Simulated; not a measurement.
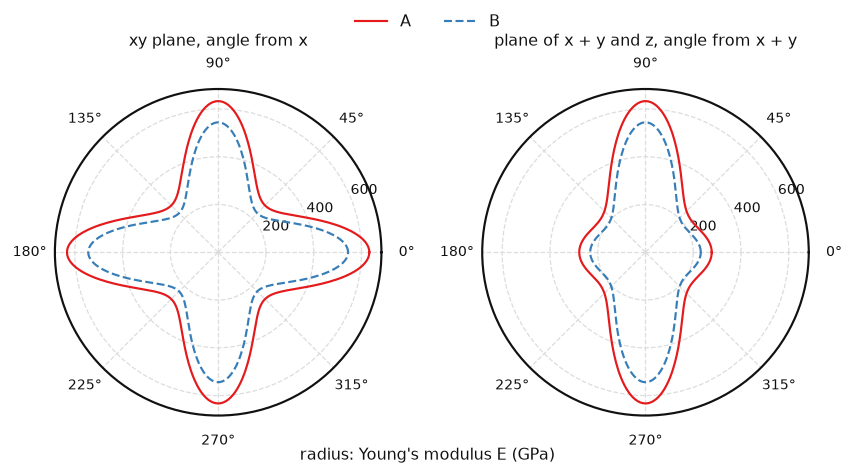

The figure compares two calculations of the directional Young's modulus. The first is for HfO₂, space group Fm-3m (No. 225).

The given structure:
```
CELL_PARAMETERS angstrom
0.00000 2.52605 2.52605
2.52605 0.00000 2.52605
2.52605 2.52605 0.00000
ATOMIC_POSITIONS crystal
Hf 0.00000 0.00000 0.00000
O 0.25000 0.25000 0.25000
O 0.75000 0.75000 0.75000
```

Calculation: elastic stress-strain coefficients at zero temperature from small strains of the given cell, Voigt order xx yy zz yz xz xy, Cartesian axes of the cell vectors; plane waves with PAW datasets, Γ-centred k mesh. Level: PBE, no spin polarisation.

wave cutoff 420 eV; k mesh 8×8×8; occupations fixed; ions relaxed; strain amplitude 0.002.

In the second, the cell is compressed by 8.2 % in volume, to 9.87 Å³/atom.

Which of A and B is the second calculation, and what did the change do?

A. The bulk modulus rises from 274.8 to 384.0 GPa (+40 %), the shear modulus rises from 116.3 to 133.9 GPa (+15 %), the least Young's modulus over all directions rises from 194.3 to 233.6 GPa (+20 %) and the largest rises from 544.1 to 633.0 GPa (+16 %). The shift of the bulk modulus amounts to a pressure derivative K′ = −d ln K/d ln V of 3.91.

Time and hardware: of two timed runs behind this (PBE elastic-constant; inputs of 3 atoms), the shorter needed 18 s of wall time and the longer 20 s, on one thread of Intel Xeon Platinum 8488C (Sapphire Rapids). Launch command: `dft run input.yaml --threads 1 --pin off --max-ram 3072MiB --backend cpu --events-out ev --progress --plain --runs-dir out`. The hosts were shared, and the program was a development build.
